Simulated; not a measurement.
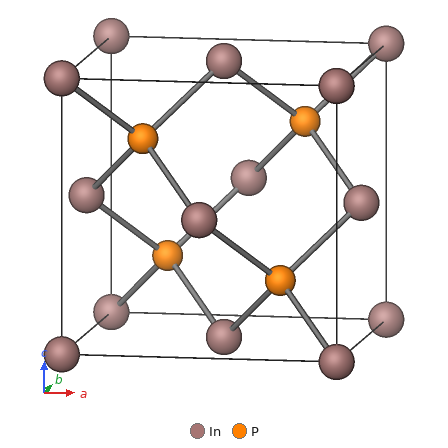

System: InP, space group F-43m (No. 216). The picture shows the conventional cell.

The cell holds 2 atoms.

How it was computed, with an electronic-structure code: volume and cell lengths of one structure relaxed by several density functionals; plane waves with PAW datasets, Γ-centred k mesh. All runs: no spin polarisation.

occupations Gaussian; smearing width 0.02 eV.

The space group named is that of the starting cell.

Describe the result: the volume by functional. The cases: PBE; LDA; PBE+D3(BJ).

LDA gives 24.73 Å³/atom, PBE+D3(BJ) 25.60 Å³/atom and PBE 26.46 Å³/atom. The gap on the k mesh, in eV, is 0.441 for PBE, 0.577 for LDA and 0.622 for PBE+D3(BJ).

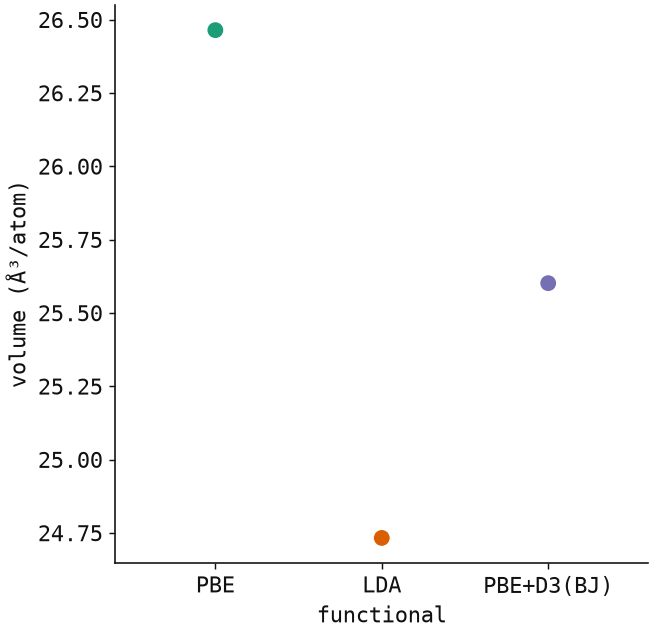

Limits of the calculation: a crossing between the sampled k points may be missed.

Time and hardware: 3 of the runs behind this (inputs of 2 atoms) needed 3.9 to 29 s of wall time each, on 1 to 2 threads of Arm Neoverse V2 or Intel Xeon at 2.7 GHz. The hosts were shared, and the program was a development build.
